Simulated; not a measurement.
## HfSeS: a changed input and its effect

System: HfSeS (3 atoms in the cell).
Method of run 1: Kohn-Sham DFT of a periodic cell, PBE, all-electron LAPW, scalar-relativistic, no spin polarisation.

The structure derives from a Materials Project entry. Text and figures count atoms from 1; the logs count them from 0 in places.

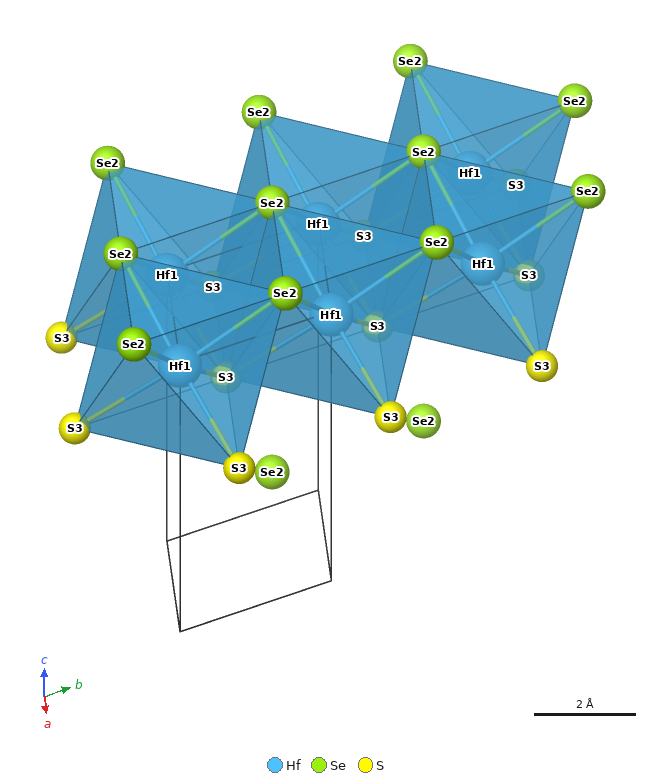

Figure 1. The input geometry (polyhedral view of the cell of the calculation, repeated 1 × 2 × 1, seen at an oblique angle; polyhedra are completed across the faces of the cell; atoms are numbered from 1 in the order of the input). An atom can appear more than once, as a periodic image.

**Input, run 1**
```yaml
crystal:
  lattice:
    - [3.6264677078, 0.0, 0.0]
    - [-1.8132338539, 3.140613161, 0.0]
    - [0.0, 0.0, 6.1548975192]
  atoms:
    - { symbol: Hf, position: [0.0, 0.0, 0.98812109] }
    - { symbol: Se, position: [0.3333333333, 0.6666666667, 0.24248426] }
    - { symbol: S, position: [0.6666666667, 0.3333333333, 0.76939465] }
kpoints:
  mp_grid: { grid: [8, 8, 5] }
scf:
  occupations: { method: fermi_dirac, width: 0.05 }
hamiltonian:
  xc: pbe
  pseudopotentials: { kind: all_electron, lapw: { basis_error: 0.001 } }
output:
  forces: true
  stress: true
  eigenvalues: true
```

Launched with:
```bash
dft run input.yaml --threads 2 --pin off --max-ram 6144MiB --backend cpu --events-out ev --progress --plain --runs-dir out
```

Hardware: 2 threads of Arm Neoverse V1, 112 GiB of memory available, shared host.

**Output, shortened to warnings, some set-up lines, iterations and results (run 1)**
```
Basis set: ecut = 294.0092482776621 eV, 785 PW (Γ), exchange–correlation at level 2
Symmetry: 6 space group operations
k-points: 40 of 320 (time reversal used)
Initial density: superposition of atomic densities (chi_scale 0.1, normalization cell, long waves kept (reshape's long-wave potential 0.19 eV rms))
[...]
SCF iter   1: F=—  HF=-487243.445988 eV  |F-HF|=—  |Δ(HF+E_count)|=         —  Δρ=4.24e-2  dr2=1.83e0  ethr=2.28e-3  ⟨swp⟩=2.0  Hψ=12019  notcnv=0
SCF iter   2: F=—  HF=-487242.866350 eV  |F-HF|=—  |Δ(HF+E_count)|=   5.80e-1  Δρ=1.77e-2  dr2=3.65e-1  ethr=2.28e-3  ⟨swp⟩=2.4  Hψ=5821  notcnv=0
SCF iter   3: F=—  HF=-487242.819980 eV  |F-HF|=—  |Δ(HF+E_count)|=   4.64e-2  Δρ=1.07e-2  dr2=1.16e-1  ethr=4.56e-4  ⟨swp⟩=2.1  Hψ=5931  notcnv=0
SCF iter   4: F=—  HF=-487242.801161 eV  |F-HF|=—  |Δ(HF+E_count)|=         —  Δρ=3.76e-3  dr2=1.37e-2  ethr=1.45e-4  ⟨swp⟩=2.0  Hψ=5923  notcnv=0
SCF iter   5: F=—  HF=-487242.798979 eV  |F-HF|=—  |Δ(HF+E_count)|=   2.18e-3  Δρ=1.19e-3  dr2=1.30e-3  ethr=1.62e-6  ⟨swp⟩=2.0  Hψ=9545  notcnv=0
SCF iter   6: F=—  HF=-487242.800120 eV  |F-HF|=—  |Δ(HF+E_count)|=   1.14e-3  Δρ=4.19e-4  dr2=1.60e-4  ethr=1.62e-6  ⟨swp⟩=3.0  Hψ=5804  notcnv=0
SCF iter   7: F=—  HF=-487242.800350 eV  |F-HF|=—  |Δ(HF+E_count)|=   2.29e-4  Δρ=1.75e-4  dr2=3.10e-5  ethr=2.01e-7  ⟨swp⟩=3.0  Hψ=5813  notcnv=0
SCF iter   8: F=—  HF=-487242.800392 eV  |F-HF|=—  |Δ(HF+E_count)|=   4.28e-5  Δρ=6.86e-5  dr2=5.48e-6  ethr=3.87e-8  ⟨swp⟩=3.0  Hψ=5833  notcnv=0
SCF iter   9: F=—  HF=-487242.800408 eV  |F-HF|=—  |Δ(HF+E_count)|=   1.54e-5  Δρ=1.78e-5  dr2=3.82e-7  ethr=6.86e-9  ⟨swp⟩=3.0  Hψ=5925  notcnv=0
SCF iter  10: F=-487242.800409 eV  HF=-487242.800409 eV  |F-HF|=4.83e-8  |Δ(HF+E_count)|=   8.29e-7  Δρ=7.32e-6  dr2=5.54e-8  ethr=4.77e-10  ⟨swp⟩=3.0  Hψ=5905  notcnv=0
SCF 1 converged in 10 iterations: F = -487242.800409 eV  dr2 = 5.54e-8
SCF converged after 10 iterations
Free energy (F): -487242.800409 eV
Harris-Foulkes:  -487242.800409 eV  (|F-HF|=4.83e-8)
Internal energy: -487242.800370 eV  (E = F + TS)
E sigma→0 (E₀):  -487242.800389 eV
Entropy (-TS):   -0.000039 eV (-0.013 meV/atom)
Fermi energy:    11.076761 eV
--- Per-component energies (eV) ---
  E_band       = -7030.724952
  E_kinetic    = 535095.869359
  E_xc         = -11511.477973
  E_electrostatic = -1010827.191755  (all electrons and nuclei)
  E_smearing   = -0.000039  (= −TS)
  E_closure    = 0.000000  (closes the sum)
  E_atoms      = -487223.675478  (free atoms, spherical and without spin; not in F)
  Σ components = -487242.800409   (vs F -487242.800409, Δ=0.00e0)
  Basis errors (estimates in eV, not in F): energy 3.5e-4 per atom: plane waves 3.1e-4 (1.7e-4 summed), levels above the bands 1.2e-76, relativity 7.5e-8, radial functions 4.7e-5, core shells 7.9e-8; eigenvalues (radial functions only) 1.9e-6; not estimated: angular momenta, meshes, grids; target …
--- Forces (eV/Å), atoms counted from 1 ---
  atom   1  Hf     0.00000000    -0.00000000    -0.13582014
  atom   2  Se     0.00000000    -0.00000000     1.13482859
  atom   3  S     -0.00000000     0.00000000    -0.99907819
  max |Σ_I F_I| component: 6.97e-5 eV/Å
--- Stress (GPa, compression-positive) ---
        8.011693       0.000000       0.000000
        0.000000       8.011693      -0.000000
        0.000000      -0.000000       8.171097
  P = ⅓ Tr σ = 8.0648 GPa (80.648 kbar)
```

For run 2 the input was changed thus:
```diff
-    - [3.6264677078, 0.0, 0.0]
-    - [-1.8132338539, 3.140613161, 0.0]
-    - [0.0, 0.0, 6.1548975192]
+    - [3.7507574149, 0.0, 0.0]
+    - [-1.8753787075, 3.2482512048, 0.0]
+    - [0.0, 0.0, 6.3658439474]
```

How does run 2 compare with run 1?

With the same functional and potentials, run 2 lies 45.6 meV per atom lower. The gap on the mesh goes from 0.68 to 0.86 eV. The pressure goes from 8.06 to −1.40 GPa. The largest force goes from 1.135 to 0.212 eV/Å. The volume per atom goes from 23.37 to 25.85 Å³. The SCF takes 11 iterations against 10. The plane waves at Γ go from 785 to 749.

**Output, shortened to warnings, some set-up lines, iterations and results (run 2)**
```
Basis set: ecut = 268.41422458296455 eV, 749 PW (Γ), exchange–correlation at level 2
Symmetry: 6 space group operations
k-points: 40 of 320 (time reversal used)
Initial density: superposition of atomic densities (chi_scale 0.1, normalization cell, long waves kept (reshape's long-wave potential 0.24 eV rms))
[...]
SCF iter   1: F=—  HF=-487243.705797 eV  |F-HF|=—  |Δ(HF+E_count)|=         —  Δρ=4.17e-2  dr2=2.22e0  ethr=2.77e-3  ⟨swp⟩=2.0  Hψ=11954  notcnv=0
SCF iter   2: F=—  HF=-487242.990773 eV  |F-HF|=—  |Δ(HF+E_count)|=   7.15e-1  Δρ=1.67e-2  dr2=3.51e-1  ethr=2.77e-3  ⟨swp⟩=2.1  Hψ=5923  notcnv=0
SCF iter   3: F=—  HF=-487242.951855 eV  |F-HF|=—  |Δ(HF+E_count)|=   3.89e-2  Δρ=1.12e-2  dr2=1.46e-1  ethr=4.39e-4  ⟨swp⟩=2.0  Hψ=6040  notcnv=0
SCF iter   4: F=—  HF=-487242.943801 eV  |F-HF|=—  |Δ(HF+E_count)|=         —  Δρ=3.78e-3  dr2=1.80e-2  ethr=1.83e-4  ⟨swp⟩=2.0  Hψ=6030  notcnv=0
SCF iter   5: F=—  HF=-487242.935603 eV  |F-HF|=—  |Δ(HF+E_count)|=   8.20e-3  Δρ=1.24e-3  dr2=1.69e-3  ethr=2.11e-6  ⟨swp⟩=2.0  Hψ=9704  notcnv=0
SCF iter   6: F=—  HF=-487242.937046 eV  |F-HF|=—  |Δ(HF+E_count)|=   1.44e-3  Δρ=4.46e-4  dr2=2.46e-4  ethr=2.11e-6  ⟨swp⟩=3.0  Hψ=5909  notcnv=0
SCF iter   7: F=—  HF=-487242.937230 eV  |F-HF|=—  |Δ(HF+E_count)|=   1.85e-4  Δρ=2.23e-4  dr2=5.45e-5  ethr=3.08e-7  ⟨swp⟩=3.0  Hψ=5865  notcnv=0
SCF iter   8: F=—  HF=-487242.937325 eV  |F-HF|=—  |Δ(HF+E_count)|=   9.45e-5  Δρ=8.70e-5  dr2=1.12e-5  ethr=6.82e-8  ⟨swp⟩=3.0  Hψ=5937  notcnv=0
SCF iter   9: F=—  HF=-487242.937351 eV  |F-HF|=—  |Δ(HF+E_count)|=   2.66e-5  Δρ=2.77e-5  dr2=1.32e-6  ethr=1.40e-8  ⟨swp⟩=3.0  Hψ=5989  notcnv=0
SCF iter  10: F=—  HF=-487242.937355 eV  |F-HF|=—  |Δ(HF+E_count)|=   3.29e-6  Δρ=9.78e-6  dr2=1.17e-7  ethr=1.66e-9  ⟨swp⟩=3.0  Hψ=6017  notcnv=0
SCF iter  11: F=-487242.937355 eV  HF=-487242.937355 eV  |F-HF|=3.20e-9  |Δ(HF+E_count)|=   2.94e-7  Δρ=4.83e-6  dr2=4.21e-8  ethr=1.47e-10  ⟨swp⟩=3.0  Hψ=6009  notcnv=0
SCF 1 converged in 11 iterations: F = -487242.937355 eV  dr2 = 4.21e-8
SCF converged after 11 iterations
Free energy (F): -487242.937355 eV
Harris-Foulkes:  -487242.937355 eV  (|F-HF|=3.20e-9)
Internal energy: -487242.937346 eV  (E = F + TS)
E sigma→0 (E₀):  -487242.937350 eV
Entropy (-TS):   -0.000009 eV (-0.003 meV/atom)
Fermi energy:    9.548859 eV
--- Per-component energies (eV) ---
  E_band       = -7160.548069
  E_kinetic    = 535083.381831
  E_xc         = -11508.739279
  E_electrostatic = -1010817.579897  (all electrons and nuclei)
  E_smearing   = -0.000009  (= −TS)
  E_closure    = 0.000000  (closes the sum)
  E_atoms      = -487223.675478  (free atoms, spherical and without spin; not in F)
  Σ components = -487242.937355   (vs F -487242.937355, Δ=0.00e0)
  Basis errors (estimates in eV, not in F): energy 3.5e-4 per atom: plane waves 3.0e-4 (1.7e-4 summed), levels above the bands 8.6e-74, relativity 8.7e-8, radial functions 4.9e-5, core shells 2.6e-8; eigenvalues (radial functions only) 1.7e-6; not estimated: angular momenta, meshes, grids; target …
--- Forces (eV/Å), atoms counted from 1 ---
  atom   1  Hf     0.00000000     0.00000000    -0.07127247
  atom   2  Se    -0.00000000     0.00000000    -0.14042759
  atom   3  S      0.00000000    -0.00000000     0.21170477
  max |Σ_I F_I| component: 4.71e-6 eV/Å
--- Stress (GPa, compression-positive) ---
       -1.852465      -0.000000      -0.000000
       -0.000000      -1.852465       0.000000
       -0.000000      -0.000000      -0.489695
  P = ⅓ Tr σ = -1.3982 GPa (-13.982 kbar)
```

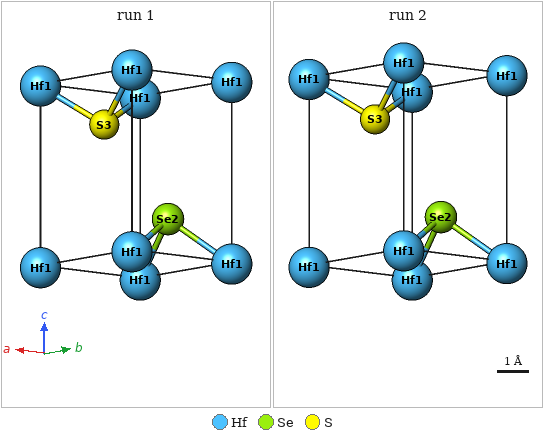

Figure 2. The two input geometries at one scale (ball-and-stick view of the cell of the calculation, seen at an oblique angle). No atom moves by more than 0.005 Å relative to the cell. The drawn cell changes as follows: a = b 3.626 → 3.751 Å (+3.4 %), c 6.155 → 6.366 Å (+3.4 %); the volume changes by +10.6 %. Among the contacts that change: Hf1–Se2 2.614 → 2.704 Å, Hf1–S3 2.489 → 2.575 Å.

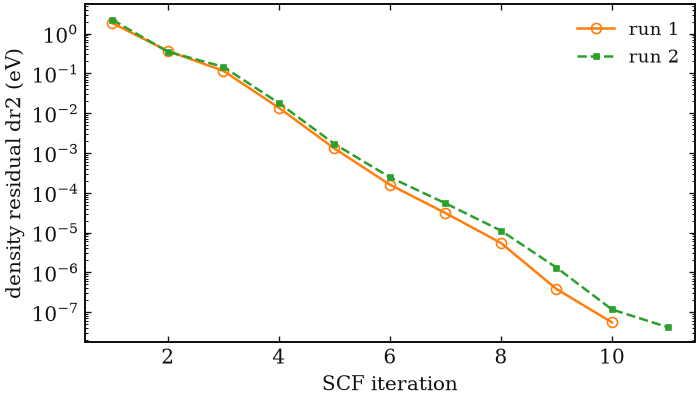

Figure 3. Convergence of the two runs: density residual dr2 against the SCF iteration. Run 1 takes 10 iterations in all, and run 2 takes 11.

**The two runs side by side**

```tsv
quantity	run 1	run 2
outcome	converged	converged
free energy per atom (eV)	−162414.2668	−162414.3125
gap on the mesh (eV)	0.68	0.86
pressure (GPa)	8.06	−1.40
volume per atom (Å³)	23.37	25.85
largest force (eV/Å)	1.135	0.212
SCF iterations	10	11
irreducible k-points	40	40
plane waves at Γ	785	749
wall time (shared host)	44 s	48 s
```

For both runs: Spin–orbit coupling is left out, which matters for Hf. For run 1: The cell is under a pressure of 8.1 GPa at this level, so it is not at its equilibrium volume.
